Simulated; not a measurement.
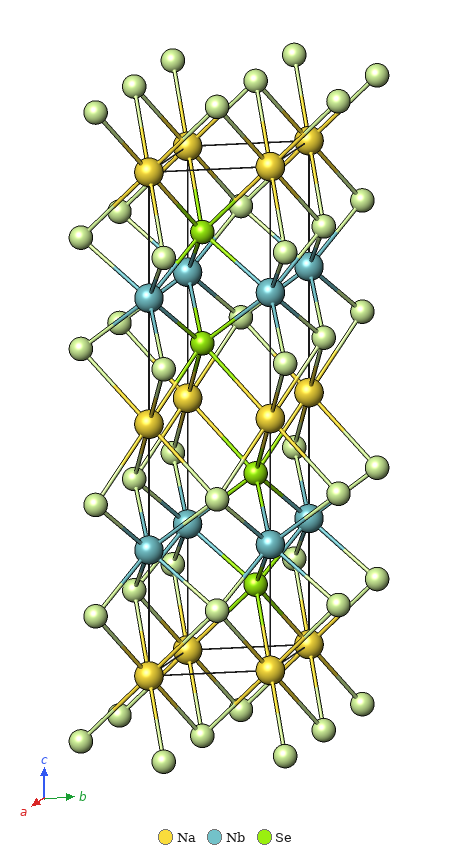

Ball-and-stick drawing of the structure, looking slightly off an axis. The outline marks the conventional unit cell. Atoms outside the box are added where they are bonded to one inside, in fainter colours.

NaNbSe₂, space group P6_3/mmc (No. 194), a = 3.566 Å, b = 3.566 Å, c = 14.840 Å, α = 90.00°, β = 90.00°, γ = 120.00°. Origin of the cell: a structure listed in the Materials Project. Earlier steps of the study, as a rule a relaxation of our own, may have changed the cell and positions, so they can lie some per cent off the listed ones. It went into a calculation with the program.

This one geometry was computed with an electronic-structure code (DFT, plane waves, PAW) at five levels of theory: r2SCAN, HSE06, PBE with spin-orbit coupling, PBE and PBE0. It was relaxed beforehand with r2SCAN.

Which level gives the highest pressure at this volume, and what does that say about its equilibrium volume?

Answer. Highest: PBE with spin-orbit coupling (1.0 GPa) and PBE (1.0 GPa), which points to the largest equilibrium volume. Lowest, with the smallest volume: HSE06 (-1.6 GPa) and PBE0 (-1.7 GPa). Levels within 0.5 GPa of each other can't be told apart.

How does the band gap change with the level of theory?

Answer. PBE with spin-orbit coupling: a gap of 0.51 eV, indirect; PBE: a gap of 0.53 eV, indirect; r2SCAN: a gap of 0.70 eV, indirect; HSE06: a gap of 0.98 eV, indirect; PBE0: a gap of 1.61 eV, indirect.

Collect the results in a table.

Answer.
| level | cutoff (eV) | k-mesh of the run's cell | gap (eV) | pressure (GPa) |
| --- | --- | --- | --- | --- |
| r2SCAN | 500 | 12×12×2 | 0.70 | 0.0 |
| HSE06 | 420 | 6×6×2 | 0.98 | -1.6 |
| PBE with spin-orbit coupling | 420 | 12×12×2 | 0.51 | 1.0 |
| PBE | 420 | 12×12×2 | 0.53 | 1.0 |
| PBE0 | 420 | 6×6×2 | 1.61 | -1.7 |

Gaps are taken on the k-mesh, the band path or extra points of each run.

Cost: 5 timed runs behind this (inputs of 8 atoms) took 8.4 s to 2.7 min of wall time each (median 62 s), on 4 threads of Arm Neoverse V2. Of these: PBE band structure, 8.4 s; r2SCAN single point, 11 s; HSE06 single point, 2.7 min; PBE0 single point, 2.7 min. Launch command: `dft run input.yaml --threads 4 --pin off --max-ram 5529MiB --backend cpu --events-out ev --progress --plain --runs-dir out`. This isn't a like-for-like benchmark. The hosts were shared with other jobs. The program was a development build.
